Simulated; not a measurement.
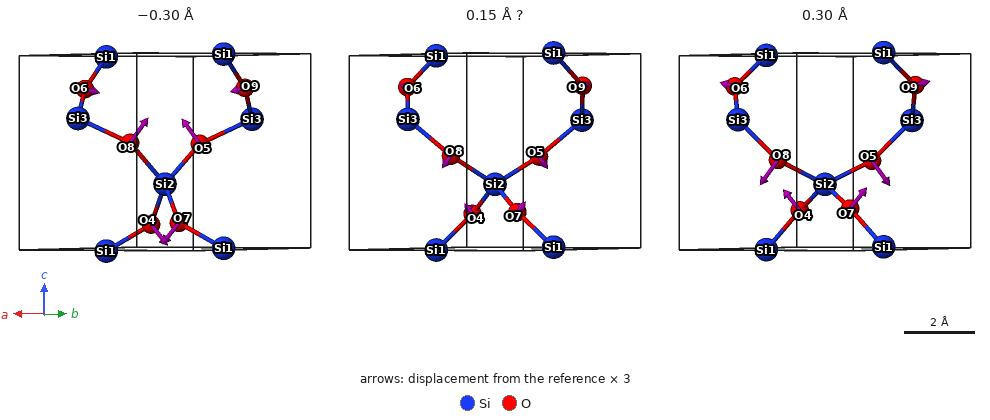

Energy scan for crystalline SiO2 (P6_222), in which a normal mode at the zone centre (one arbitrary combination within a set of 2 degenerate modes) is frozen in with the cell fixed, the amplitude being the largest displacement of an atom. A ball-and-stick model of the cell of the calculation, seen from a free direction. Purple arrows: displacements from the reference.

Computed with an electronic-structure code, DFT PBEsol, scalar-relativistic, plane waves, PAW. Set-up: plane-wave cutoff 420 eV; k-point mesh 6 × 6 × 4; occupations gaussian; smearing width 0.05 eV; no spin polarisation. Energies (free energies at the smearing named) are counted from the relaxed crystal.

| largest displacement (Å) | ΔE (meV/cell) |
| --- | --- |
| −0.3000 | 1544 |
| −0.2250 | 862 |
| −0.1500 | 381 |
| −0.0750 | 95 |
| 0.0000 | 0 |
| 0.0750 | 95 |
| 0.1500 | ? |
| 0.2250 | 862 |
| 0.2625 | 1180 |
| 0.3000 | 1552 |

> Estimate the missing energy from the other rows, and compare with the calculation.

A straight line between the two neighbours gives 478 meV/cell. A cubic through the four nearest rows (0.0000, 0.0750, 0.2250, 0.2625) gives, with Lagrange weights, (−0.1429)(0) + (0.6000)(95) + (1.0000)(862) + (−0.4571)(1180) = 380 meV/cell. The calculation gives 380 meV/cell, so the cubic is right to the digits shown and the straight line 98 meV/cell too high, as the curve bends upwards here.

The whole profile:

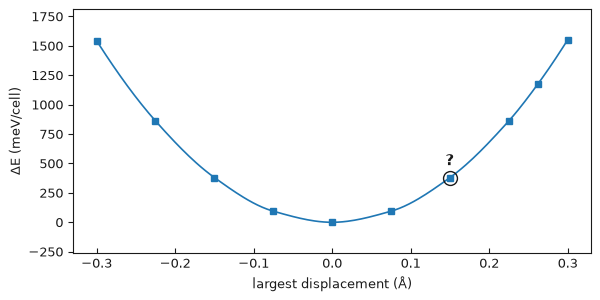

Wall times, where recorded: PBEsol single point (10 runs, 9 atoms), 4 to 17 s each; PBEsol phonon run, 77 s. They ran on 2 threads of Arm Neoverse V1. Launch command: `dft run input.yaml --threads 2 --pin off --max-ram 5120MiB --backend cpu --events-out ev --progress --plain --runs-dir out`. Each time covers all that its run computed. The hosts were shared, and the program was a development build.
